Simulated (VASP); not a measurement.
Consider ZrSeS.

```xyz
3
Lattice="3.7500 0.0000 0.0000 -1.8750 3.2476 0.0000 0.0000 0.0000 6.2348" Properties=species:S:1:pos:R:3 pbc="T T T"
Zr    0.0000    0.0000    0.0780
Se    1.8750    1.0825    4.6972
S     0.0000    2.1651    1.4596
```

Space group P3m1; a structure from a database of computed crystals, not necessarily the ambient phase.

Method: VASP 6.6.1, Kohn-Sham DFT of a periodic cell, PBE, VASP PAW PBE potentials, gw, light.

**What will maps of the valence pseudo-density and electron localisation function show?**

Zr–S (2.57 Å): ρ is about 0.43 e/Å³ halfway; the ELF peaks at about 0.85 in the valence shell of S, 0.8 Å from its nucleus, and is about 0.40 at the midpoint.
Zr–Se (2.70 Å): ρ at the midpoint is about 0.39 e/Å³; the ELF is about 0.45 at the midpoint.

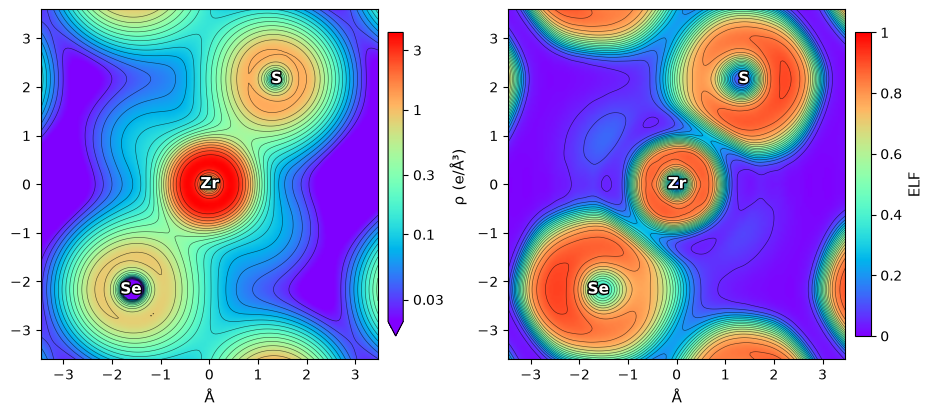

Computed valence pseudo-density and electron localisation function on the (110) plane of the conventional cell, in this order. 

Core electrons are frozen (PAW), and the valence fields are smoothed inside the atomic spheres.

Run time: the PBE single point behind this (3 atoms in its input) took 9.1 s (wall time) on one MPI rank of Intel Xeon 6975P-C (Granite Rapids). The command was `mpirun -np 1 vasp_std > vasp.out`. The host was shared with other jobs.
